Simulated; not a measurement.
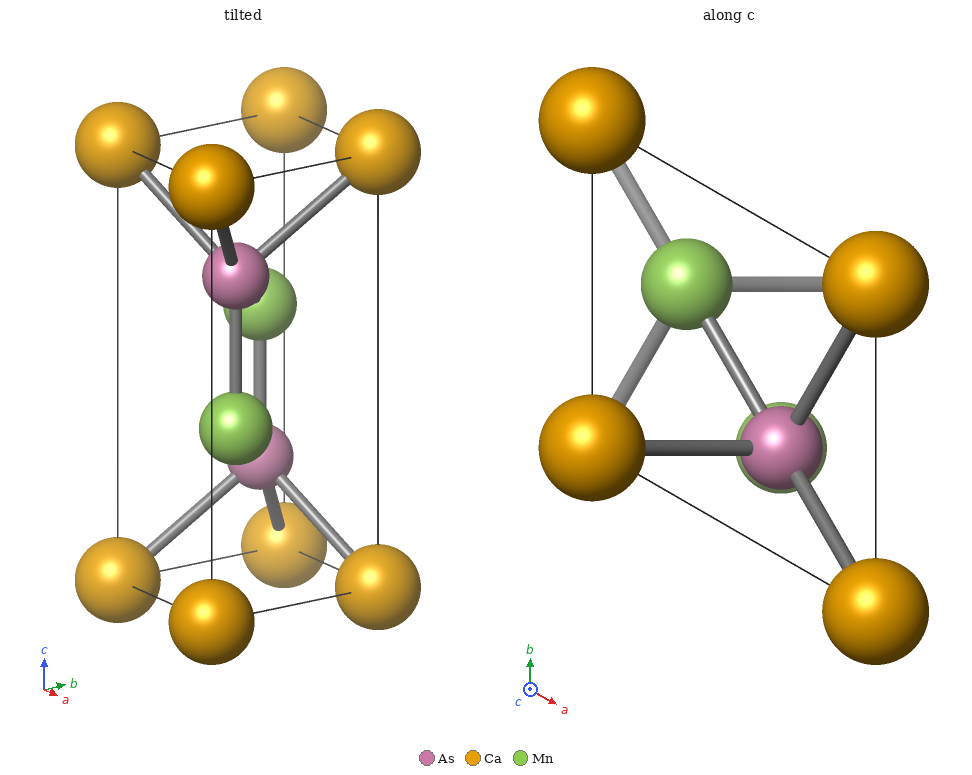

The figure gives a ball-and-stick picture of the atoms, viewed slightly off an axis and along the c axis. Thin lines show the conventional unit cell, with boundary atoms drawn in all their periodic places.

CaMn₂As₂, CaAl₂Si₂ type, space group P-3m1 (No. 164), a = 4.153 Å, b = 4.153 Å, c = 6.958 Å, α = 90.00°, β = 90.00°, γ = 120.00°. Starting structure: a structure listed in the Materials Project. Earlier steps of the study, as a rule a relaxation of our own, may have changed the cell and positions, so they can lie some per cent off the listed ones. It went into a calculation with the program.

This one geometry was computed with an electronic-structure code (DFT, plane waves, PAW) at four levels of theory: PBE with spin-orbit coupling, PBEsol, LDA and r2SCAN.

> Which level gives the highest pressure at this volume, and what does that say about its equilibrium volume?

Highest: r2SCAN (2.7 GPa), which points to the largest equilibrium volume. Lowest, with the smallest volume: LDA (-7.2 GPa). Levels within 0.5 GPa of each other can't be told apart.

> How does the band gap change with the level of theory?

PBE with spin-orbit coupling: a metal; PBEsol: a metal; LDA: a metal; r2SCAN: a gap of 0.23 eV on the k-mesh.

> Collect the results in a table.

| level | cutoff (eV) | k-mesh of the run's cell | gap (eV) | pressure (GPa) | absolute moment (μB/atom) |
| --- | --- | --- | --- | --- | --- |
| PBE with spin-orbit coupling | 420 | 8×8×4 | metal | 0.0 | 1.60 |
| PBEsol | 420 | 8×8×4 | metal | -3.5 | 1.59 |
| LDA | 420 | 8×8×4 | metal | -7.2 | 1.52 |
| r2SCAN | 500 | 8×8×4 | 0.23 | 2.7 | 1.78 |

Gaps are taken on the k-mesh, the band path or extra points of each run.

Wall time of the runs with 5 atoms in the input: LDA single point, 13 s; PBEsol single point, 13 s; r2SCAN single point, 48 s; PBE single point with spin-orbit coupling, 98 s. They ran on 4 threads of Arm Neoverse V1. Launch command: `dft run input.yaml --threads 4 --pin off --max-ram 7168MiB --backend cpu --events-out ev --progress --plain --runs-dir out`. This isn't a like-for-like benchmark. The hosts were shared, and the program was a development build.
